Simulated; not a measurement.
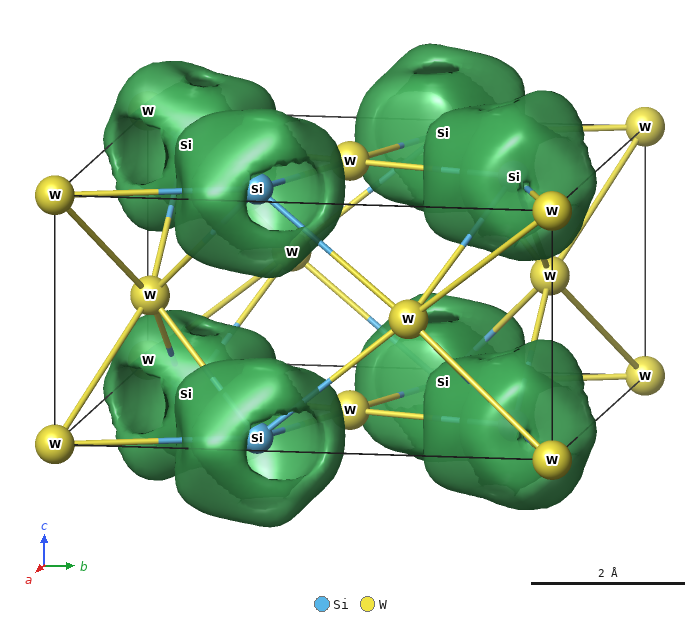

The picture shows: Si$_{2}$W$_{3}$. Isosurface of the electron localisation function at 0.6 (green), seen slightly off an axis. Core shells and regions of very low density are left out. Sticks mark near contacts.

Space group P4/m; a cell that goes back to a database of computed crystals (as listed there, or changed since), not necessarily the ambient phase; not relaxed (largest force 0.8 eV/Å); computed pressure about 3 GPa in this cell.

Level of theory: DFT PBE, scalar-relativistic, plane waves, PAW.

Core electrons are frozen (PAW), and the valence fields are smoothed inside the atomic spheres.

Describe the localisation domains.

The ELF exceeds this value in four regions wrapped around Si (the valence shell of each), counted in one cell of 10 atoms. Any copies at cell faces, edges or corners count once. Along the contacts the grid gives the following. Si–W (2.47 Å): the ELF peaks at about 0.70 in the valence shell of Si, 0.9 Å from its nucleus, and is about 0.45 at the midpoint. Si–Si (2.53 Å): the ELF peaks at about 0.55 in the valence shell of Si, 1.0 Å from its nucleus, and is about 0.50 at the midpoint.

Does the calculation make it a metal, or give it a gap?

It is gapless in this calculation (a metal or semimetal).

The PBE single point behind this (10 atoms in its input) took 47 s of wall time on 2 threads of Intel Xeon at 2.5 GHz (Skylake/Cascade Lake), with a peak memory of 0.75 GiB. Launch command: `dft run input.yaml --threads 2 --pin off --max-ram 5120MiB --backend cpu --events-out ev --progress --plain --runs-dir out`. The host was shared with other jobs. The program was a development build.
